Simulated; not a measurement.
## Geometry relaxation, with input and output: Nb4N3 (part 1 of 2)

Nb4N3 (I4/mmm, 7 atoms in the cell), computed with DFT, PBE, plane waves, PAW, no spin polarisation.

The structure derives from a Materials Project entry.

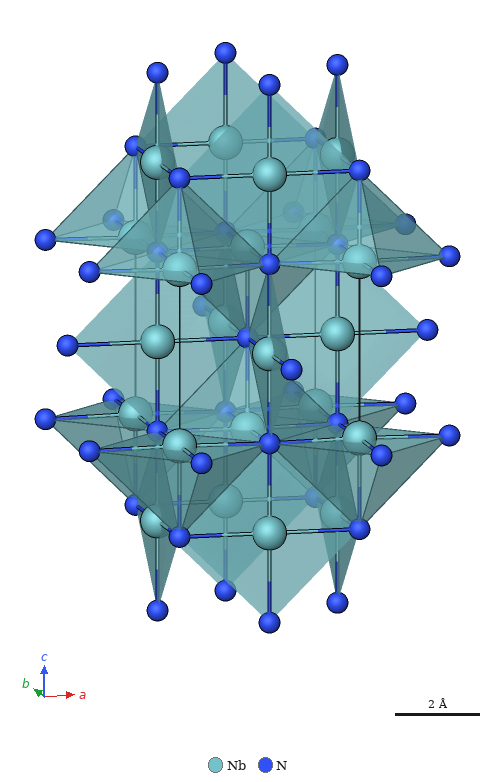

Fig. 1: The starting structure (polyhedral view of the cell 2 times as large as that of the calculation, set on its symmetry axes, seen slightly off an axis; polyhedra are completed across the faces of the cell).

Input:
```yaml
crystal:
  lattice:
    - [-2.214605, 2.214605, 4.355904]
    - [2.214605, -2.214605, 4.355904]
    - [2.214605, 2.214605, -4.355904]
  atoms:
    - { symbol: Nb, position: [0.0, 0.5, 0.5] }
    - { symbol: Nb, position: [0.746122, 0.746122, 0.0] }
    - { symbol: Nb, position: [0.253878, 0.253878, 0.0] }
    - { symbol: Nb, position: [0.5, 0.0, 0.5] }
    - { symbol: "N", position: [0.25, 0.75, 0.5] }
    - { symbol: "N", position: [0.75, 0.25, 0.5] }
    - { symbol: "N", position: [0.0, 0.0, 0.0] }
basis:
  ecutwfc: 420
kpoints:
  mp_grid: { grid: [6, 6, 6] }
hamiltonian:
  xc: pbe
scf:
  occupations: { method: gaussian, width: 0.1 }
output:
  forces: true
  stress: true
  eigenvalues: true
relax:
  adjacent_minimum: "off"
  f_tol: 0.005
  max_steps: 80
  cell: { stress_tol: 0.05 }
```

Machine: 1 thread of Arm Neoverse V1, 24 GiB of memory available, shared host.

Launch command:
```bash
dft run input.yaml --threads 1 --pin off --max-ram 2560MiB --backend cpu --events-out ev --progress --plain --runs-dir out
```

Output:
```
Engine: dft, aarch64-unknown-linux-gnu
Pseudopotentials: kind: paw
Pseudopotential: Nb, paw, valence charge 13, recommended cutoff 420 eV (normal), Nb.paw
Pseudopotential: N, paw, valence charge 5, recommended cutoff 420 eV (normal), N.paw
Functional definition: PBE
  parameter kappa = 0.804
  parameter beta = 0.06672455060314922
  exchange = pbe_x(kappa = kappa, mu = beta*pi^2/3)
  correlation = pbe_c(beta = beta)
Crystal: 7 atoms, lattice volume = 85.454 Å³
Basis set: ecut = 420 eV, 1671 PW (Γ), exchange–correlation on 72×72×72 points (8 copies of the dense FFT grid, shifted against one another)
Bands: 41, of which v1, the nominal top of the filled ones, is band 34 counted from 1 (33 counted from 0)
Symmetry: 16 space group operations
Space group: I4/mmm (ITA 139), of the structure as read, at distance tolerance 4.4e-5 Å
k-points: 30 of 216
Non-local potential: Nb, projectors of the file, l = 0: 3, l = 1: 2, l = 2: 2, l = 3: 1
Non-local potential: N, projectors of the file, l = 0: 2, l = 1: 2, l = 2: 1
PAW form: soft (Blöchl's): semilocal exchange-correlation on the pseudo side does not see the compensation charge
PAW one-centre angular grid: Nb, 590 points (default); XC on 64 Gauss nodes
PAW one-centre angular grid: N, 110 points (default); XC on 64 Gauss nodes
Initial density: superposition of atomic densities (neutral atoms: chi_scale 0, normalization atom), corrected by the library's trained network
Initial wavefunctions: pseudopotential atomic-orbital guess
Functional: x = pbe(κ = 0.804, μ = 0.2195149727645171), c = pbe(β = 0.06672455060314922)
SCF iter   1: F=—  HF=-19368.131586 eV  |F-HF|=—  |Δ(HF+E_count)|=         —  Δρ=7.91e-3  dr2=6.49e-2  ethr=1.77e-3  ⟨swp⟩=4.5  Hψ=4689  notcnv=0
preconditioner: auto → Kerker (q_TF=auto, 2.620 Å⁻¹)  [metal: Δε(μ)=0.034 eV  Ē_g=7.913 eV  σ=0.100 eV  W_gap=0.19  n_scr=30 (ndim 8)  ℏωp=23.8 eV  f_vac=0.000  D(μ)=2.34/eV (n_scr^D=14)]
SCF iter   2: F=—  HF=-19368.122911 eV  |F-HF|=—  |Δ(HF+E_count)|=   8.68e-3  Δρ=4.27e-3  dr2=1.69e-2  ethr=9.69e-5  ⟨swp⟩=1.0  Hψ=1470  notcnv=0  defer=1
SCF iter   3: F=—  HF=-19368.120309 eV  |F-HF|=—  |Δ(HF+E_count)|=   2.60e-3  Δρ=7.28e-4  dr2=4.17e-4  ethr=2.52e-5  ⟨swp⟩=2.1  Hψ=1404  notcnv=0  defer=1
SCF iter   4: F=—  HF=-19368.120253 eV  |F-HF|=—  |Δ(HF+E_count)|=   5.61e-5  Δρ=1.76e-4  dr2=2.28e-5  ethr=6.23e-7  ⟨swp⟩=2.6  Hψ=1877  notcnv=0  defer=1
SCF iter   5: F=—  HF=-19368.120194 eV  |F-HF|=—  |Δ(HF+E_count)|=   5.88e-5  Δρ=5.48e-5  dr2=2.73e-6  ethr=3.40e-8  ⟨swp⟩=2.0  Hψ=1680  notcnv=0  defer=1
SCF iter   6: F=—  HF=-19368.120194 eV  |F-HF|=—  |Δ(HF+E_count)|=   4.88e-7  Δρ=1.16e-5  dr2=1.98e-7  ethr=4.08e-9  ⟨swp⟩=2.0  Hψ=1637  notcnv=0  defer=1
SCF iter   7: F=-19368.120193 eV  HF=-19368.120193 eV  |F-HF|=8.33e-9  |Δ(HF+E_count)|=   3.24e-8  Δρ=3.05e-6  dr2=1.33e-8  ethr=1.49e-10  ⟨swp⟩=8.9  Hψ=4342  notcnv=0
SCF 1 converged in 7 iterations: F = -19368.120193 eV  dr2 = 1.33e-8
  greatest PAW one-centre occupation: 0.998 electrons in one spin orbital (limit 2), on the Nb atom at site 2 (counted from 0), in its partial waves of l = 0
relax step   1: F+E_penalty+E_count = -19368.12019347 eV  Δ(F+E_penalty+E_count) = +0.000e0 eV  max|allowed force component| = 1.634e-2 eV/Å  Δτ_max = 0.0000 Å  P = -5.072 GPa  Ω = 85.454 Å³  (7 SCF iters, dr2 threshold 1.00e-7 eV, accepted)
Crystal: 7 atoms, lattice volume = 82.875 Å³
Basis set: ecut = 420 eV, 1639 PW (Γ), exchange–correlation on 72×72×72 points (8 copies of the dense FFT grid, shifted against one another)
Initial density: handed on by an earlier stage of this run
Initial wavefunctions: those handed on with the density
iter 1 solved again at ethr=3.87e-5 eV; its pass at ethr=3.10e-3 eV (dr2=2.59e-2 eV) is discarded
SCF iter   1: F=—  HF=-19368.144727 eV  |F-HF|=—  |Δ(HF+E_count)|=         —  Δρ=5.56e-3  dr2=2.60e-2  ethr=3.87e-5  ⟨swp⟩=1.0  Hψ=6041  notcnv=0
preconditioner: auto → Kerker (q_TF=auto, 2.633 Å⁻¹)  [metal: Δε(μ)=0.006 eV  Ē_g=8.100 eV  σ=0.100 eV  W_gap=0.03  n_scr=30 (ndim 8)  ℏωp=24.1 eV  f_vac=0.000  D(μ)=2.57/eV (n_scr^D=14)]
SCF iter   2: F=—  HF=-19368.139280 eV  |F-HF|=—  |Δ(HF+E_count)|=   5.45e-3  Δρ=1.67e-3  dr2=1.80e-3  ethr=3.87e-5  ⟨swp⟩=2.0  Hψ=1697  notcnv=0
SCF iter   3: F=—  HF=-19368.139150 eV  |F-HF|=—  |Δ(HF+E_count)|=   1.30e-4  Δρ=9.34e-4  dr2=6.78e-4  ethr=2.68e-6  ⟨swp⟩=1.0  Hψ=1230  notcnv=0
SCF iter   4: F=—  HF=-19368.138985 eV  |F-HF|=—  |Δ(HF+E_count)|=   1.65e-4  Δρ=1.51e-4  dr2=3.05e-5  ethr=1.01e-6  ⟨swp⟩=3.0  Hψ=2262  notcnv=0
SCF iter   5: F=—  HF=-19368.138978 eV  |F-HF|=—  |Δ(HF+E_count)|=   7.48e-6  Δρ=5.06e-5  dr2=3.61e-6  ethr=4.56e-8  ⟨swp⟩=2.3  Hψ=1701  notcnv=0
SCF iter   6: F=-19368.138977 eV  HF=-19368.138977 eV  |F-HF|=2.05e-7  |Δ(HF+E_count)|=   5.39e-7  Δρ=1.82e-5  dr2=3.61e-7  ethr=1.04e-9  ⟨swp⟩=6.0  Hψ=4716  notcnv=0
SCF 2 converged in 6 iterations: F = -19368.138977 eV  dr2 = 3.61e-7
relax step   2: F+E_penalty+E_count = -19368.13897681 eV  Δ(F+E_penalty+E_count) = -1.878e-2 eV  max|allowed force component| = 6.117e-2 eV/Å  Δτ_max = 0.0149 Å  P = +3.489 GPa  Ω = 82.875 Å³  energy of the carried Pulay correction = +5.300e-3 eV  (6 SCF iters, dr2 threshold 7.00e-7 eV, accepted)
Crystal: 7 atoms, lattice volume = 83.926 Å³
iter 1 solved again at ethr=8.22e-6 eV; its pass at ethr=3.10e-3 eV (dr2=5.51e-3 eV) is discarded
SCF iter   1: F=—  HF=-19368.149462 eV  |F-HF|=—  |Δ(HF+E_count)|=         —  Δρ=2.42e-3  dr2=4.90e-3  ethr=8.22e-6  ⟨swp⟩=2.9  Hψ=6114  notcnv=0
preconditioner: auto → Kerker (q_TF=auto, 2.628 Å⁻¹)  [metal: Δε(μ)=0.013 eV  Ē_g=7.990 eV  σ=0.100 eV  W_gap=0.07  n_scr=30 (ndim 8)  ℏωp=24.0 eV  f_vac=0.000  D(μ)=2.53/eV (n_scr^D=14)]
SCF iter   2: F=—  HF=-19368.148482 eV  |F-HF|=—  |Δ(HF+E_count)|=   9.81e-4  Δρ=8.22e-4  dr2=4.46e-4  ethr=7.31e-6  ⟨swp⟩=2.0  Hψ=1700  notcnv=0
SCF iter   3: F=—  HF=-19368.148393 eV  |F-HF|=—  |Δ(HF+E_count)|=   8.91e-5  Δρ=4.48e-4  dr2=1.64e-4  ethr=6.66e-7  ⟨swp⟩=1.0  Hψ=1230  notcnv=0
SCF iter   4: F=—  HF=-19368.148364 eV  |F-HF|=—  |Δ(HF+E_count)|=   2.89e-5  Δρ=7.32e-5  dr2=6.66e-6  ethr=2.44e-7  ⟨swp⟩=2.8  Hψ=2123  notcnv=0
SCF iter   5: F=—  HF=-19368.148362 eV  |F-HF|=—  |Δ(HF+E_count)|=   1.71e-6  Δρ=2.63e-5  dr2=8.22e-7  ethr=9.94e-9  ⟨swp⟩=2.0  Hψ=1769  notcnv=0
SCF iter   6: F=-19368.148362 eV  HF=-19368.148362 eV  |F-HF|=6.74e-8  |Δ(HF+E_count)|=   1.19e-7  Δρ=1.10e-5  dr2=1.09e-7  ethr=1.04e-9  ⟨swp⟩=5.3  Hψ=4400  notcnv=0
SCF 3 converged in 6 iterations: F = -19368.148362 eV  dr2 = 1.09e-7
relax step   3: F+E_penalty+E_count = -19368.14836180 eV  Δ(F+E_penalty+E_count) = -9.385e-3 eV  max|allowed force component| = 1.998e-2 eV/Å  Δτ_max = 0.0087 Å  P = -0.147 GPa  Ω = 83.926 Å³  energy of the carried Pulay correction = +3.120e-3 eV  (6 SCF iters, dr2 threshold 7.00e-7 eV, accepted)
Crystal: 7 atoms, lattice volume = 83.888 Å³
iter 1 solved again at ethr=1.03e-7 eV; its pass at ethr=3.10e-3 eV (dr2=6.93e-5 eV) is discarded
SCF iter   1: F=—  HF=-19368.148560 eV  |F-HF|=—  |Δ(HF+E_count)|=         —  Δρ=2.91e-4  dr2=6.35e-5  ethr=1.03e-7  ⟨swp⟩=2.1  Hψ=5153  notcnv=0
preconditioner: auto → Kerker (q_TF=auto, 2.628 Å⁻¹)  [metal: Δε(μ)=0.020 eV  Ē_g=8.007 eV  σ=0.100 eV  W_gap=0.11  n_scr=30 (ndim 8)  ℏωp=24.0 eV  f_vac=0.000  D(μ)=2.50/eV (n_scr^D=14)]
SCF iter   2: F=—  HF=-19368.148500 eV  |F-HF|=—  |Δ(HF+E_count)|=   6.04e-5  Δρ=1.48e-4  dr2=1.42e-5  ethr=9.48e-8  ⟨swp⟩=2.0  Hψ=1613  notcnv=0
SCF iter   3: F=—  HF=-19368.148497 eV  |F-HF|=—  |Δ(HF+E_count)|=   3.00e-6  Δρ=5.42e-5  dr2=3.27e-6  ethr=2.13e-8  ⟨swp⟩=2.0  Hψ=1304  notcnv=0
SCF iter   4: F=—  HF=-19368.148496 eV  |F-HF|=—  |Δ(HF+E_count)|=   6.35e-7  Δρ=1.33e-5  dr2=1.55e-7  ethr=4.88e-9  ⟨swp⟩=2.1  Hψ=1606  notcnv=0
SCF iter   5: F=-19368.148496 eV  HF=-19368.148496 eV  |F-HF|=3.39e-8  |Δ(HF+E_count)|=   3.15e-8  Δρ=5.33e-6  dr2=4.23e-8  ethr=9.10e-11  ⟨swp⟩=4.6  Hψ=4079  notcnv=0
SCF 4 converged in 5 iterations: F = -19368.148496 eV  dr2 = 4.23e-8
relax step   4: F+E_penalty+E_count = -19368.14849584 eV  Δ(F+E_penalty+E_count) = -1.340e-4 eV  max|allowed force component| = 2.726e-3 eV/Å  Δτ_max = 0.0024 Å  P = +0.007 GPa  Ω = 83.888 Å³  energy of the carried Pulay correction = +3.198e-3 eV  (5 SCF iters, dr2 threshold 6.10e-8 eV, accepted)
Initial wavefunctions: pseudopotential atomic-orbital guess (no wavefunctions were taken with the density)
iter 1 solved again at ethr=3.37e-8 eV; its pass at ethr=3.10e-3 eV (dr2=2.26e-5 eV) is discarded
SCF iter   1: F=—  HF=-19368.145713 eV  |F-HF|=—  |Δ(HF+E_count)|=         —  Δρ=8.17e-5  dr2=8.82e-7  ethr=3.37e-8  ⟨swp⟩=3.5  Hψ=8112  notcnv=0
preconditioner: auto → Kerker (q_TF=auto, 2.628 Å⁻¹)  [metal: Δε(μ)=0.019 eV  Ē_g=8.007 eV  σ=0.100 eV  W_gap=0.11  n_scr=30 (ndim 8)  ℏωp=24.0 eV  f_vac=0.000  D(μ)=2.50/eV (n_scr^D=14)]
SCF iter   2: F=—  HF=-19368.145663 eV  |F-HF|=—  |Δ(HF+E_count)|=   5.06e-5  Δρ=4.21e-5  dr2=2.17e-7  ethr=1.32e-9  ⟨swp⟩=2.0  Hψ=1768  notcnv=0
SCF iter   3: F=—  HF=-19368.145663 eV  |F-HF|=—  |Δ(HF+E_count)|=   4.09e-7  Δρ=1.15e-5  dr2=1.65e-8  ethr=3.24e-10  ⟨swp⟩=2.0  Hψ=1606  notcnv=0
SCF iter   4: F=—  HF=-19368.145663 eV  |F-HF|=—  |Δ(HF+E_count)|=   3.07e-8  Δρ=8.10e-7  dr2=7.56e-10  ethr=2.46e-11  ⟨swp⟩=2.0  Hψ=1734  notcnv=0
SCF iter   5: F=-19368.145663 eV  HF=-19368.145663 eV  |F-HF|=2.55e-11  |Δ(HF+E_count)|=  1.56e-10  Δρ=2.21e-7  dr2=5.16e-11  ethr=1.00e-12  ⟨swp⟩=3.7  Hψ=4810  notcnv=0
SCF 5 converged in 5 iterations: F = -19368.145663 eV  dr2 = 5.16e-11
relax step   5: F+E_penalty+E_count = -19368.14566313 eV  Δ(F+E_penalty+E_count) = +2.833e-3 eV  max|allowed force component| = 2.728e-3 eV/Å  Δτ_max = 0.0000 Å  P = -0.044 GPa  Ω = 83.888 Å³  stress off target by 7.06e-2 GPa  SCF on the basis re-selected at this cell (its energy is not comparable with the rows above)  (5 SCF iters)
basis re-selected at this cell: Δ(F+E_penalty+E_count) = +2.833e-3 eV, ΔP = -0.051 GPa vs the last step (what re-selecting the basis moved, of the pressure what is left beyond the Pulay correction that the steps carried, after the strain that the cell walked since its last selection, with what the two solves' SCF thresholds leave and, on support functions, any second-order correction that the steps lacked; it is no measure of the basis error at this ecutwfc). This SCF's stress stands 7.06e-2 GPa from its target on what of the cell is left free (relax.cell.stress_tol is 5.00e-2 GPa) and its largest allowed force component is 2.73e-3 eV/Å (relax.f_tol is 5.00e-3 eV/Å): not within both, so this SCF does not close the relaxation
Crystal: 7 atoms, lattice volume = 83.874 Å³
iter 1 solved again at ethr=3.40e-9 eV; its pass at ethr=3.10e-3 eV (dr2=2.28e-6 eV) is discarded
SCF iter   1: F=—  HF=-19368.145747 eV  |F-HF|=—  |Δ(HF+E_count)|=         —  Δρ=5.49e-5  dr2=2.18e-6  ethr=3.40e-9  ⟨swp⟩=2.1  Hψ=5753  notcnv=0
preconditioner: auto → Kerker (q_TF=auto, 2.628 Å⁻¹)  [metal: Δε(μ)=0.018 eV  Ē_g=8.007 eV  σ=0.100 eV  W_gap=0.10  n_scr=30 (ndim 8)  ℏωp=24.0 eV  f_vac=0.000  D(μ)=2.51/eV (n_scr^D=14)]
SCF iter   2: F=—  HF=-19368.145696 eV  |F-HF|=—  |Δ(HF+E_count)|=   5.16e-5  Δρ=2.85e-5  dr2=5.25e-7  ethr=3.25e-9  ⟨swp⟩=2.0  Hψ=1703  notcnv=0
SCF iter   3: F=—  HF=-19368.145696 eV  |F-HF|=—  |Δ(HF+E_count)|=   8.07e-8  Δρ=1.14e-5  dr2=1.28e-7  ethr=7.84e-10  ⟨swp⟩=1.8  Hψ=1286  notcnv=0
SCF iter   4: F=-19368.145696 eV  HF=-19368.145696 eV  |F-HF|=3.85e-9  |Δ(HF+E_count)|=   2.67e-8  Δρ=2.54e-6  dr2=6.66e-9  ethr=1.86e-11  ⟨swp⟩=3.0  Hψ=4831  notcnv=0
SCF 6 converged in 4 iterations: F = -19368.145696 eV  dr2 = 6.66e-9
relax step   6: F+E_penalty+E_count = -19368.14569553 eV  Δ(F+E_penalty+E_count) = -3.240e-5 eV  max|allowed force component| = 1.494e-4 eV/Å  Δτ_max = 0.0004 Å  P = -0.000 GPa  Ω = 83.874 Å³  energy of the carried Pulay correction = +2.863e-5 eV  (4 SCF iters, dr2 threshold 1.25e-8 eV, accepted)
iter 1 solved again at ethr=2.80e-8 eV; its pass at ethr=3.10e-3 eV (dr2=1.88e-5 eV) is discarded
SCF iter   1: F=—  HF=-19368.145739 eV  |F-HF|=—  |Δ(HF+E_count)|=         —  Δρ=3.21e-6  dr2=7.43e-9  ethr=2.80e-8  ⟨swp⟩=3.6  Hψ=8122  notcnv=0
SCF iter   2: F=—  HF=-19368.145687 eV  |F-HF|=—  |Δ(HF+E_count)|=   5.14e-5  Δρ=1.90e-6  dr2=4.13e-9  ethr=1.11e-11  ⟨swp⟩=3.0  Hψ=2583  notcnv=0
SCF iter   3: F=—  HF=-19368.145687 eV  |F-HF|=—  |Δ(HF+E_count)|=  5.31e-10  Δρ=1.01e-6  dr2=1.23e-9  ethr=6.16e-12  ⟨swp⟩=2.0  Hψ=1550  notcnv=0
SCF iter   4: F=—  HF=-19368.145687 eV  |F-HF|=—  |Δ(HF+E_count)|=  3.71e-10  Δρ=4.65e-7  dr2=1.15e-10  ethr=1.83e-12  ⟨swp⟩=2.3  Hψ=1676  notcnv=0
SCF iter   5: F=-19368.145687 eV  HF=-19368.145687 eV  |F-HF|=7.28e-12  |Δ(HF+E_count)|=  7.28e-12  Δρ=3.24e-7  dr2=3.21e-11  ethr=1.00e-12  ⟨swp⟩=5.0  Hψ=4038  notcnv=0
SCF 7 converged in 5 iterations: F = -19368.145687 eV  dr2 = 3.21e-11
relax step   7: F+E_penalty+E_count = -19368.14568716 eV  Δ(F+E_penalty+E_count) = +8.371e-6 eV  max|allowed force component| = 1.018e-4 eV/Å  Δτ_max = 0.0000 Å  P = -0.001 GPa  Ω = 83.874 Å³  stress off target by 2.23e-3 GPa  SCF on the basis re-selected at this cell (its energy is not comparable with the rows above)  (5 SCF iters)
```

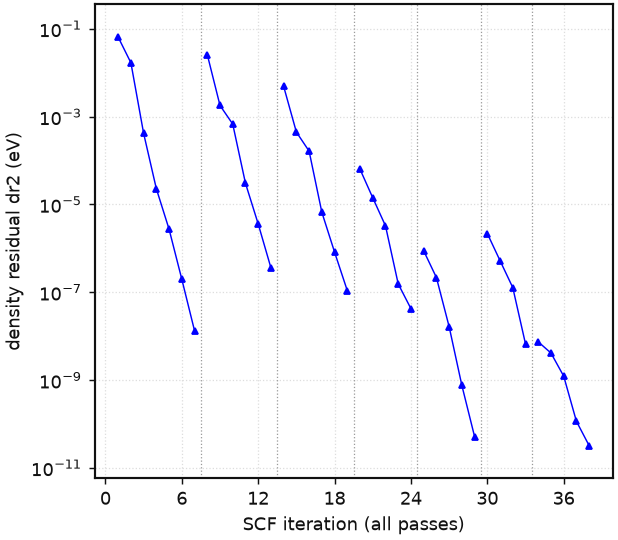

Fig. 2: Convergence of the self-consistent field: density residual dr2 against the SCF iteration. The dotted lines part the SCF passes of the relaxation: geometry steps, rejected trials and re-solves on a re-selected basis. The 7 passes take 4 to 7 iterations each, 38 in all.

The PBE cell relaxation behind this (7 atoms in its input) took 49 s (wall time) on one thread of Arm Neoverse V1. The machine was shared with other jobs. The program was a development build.
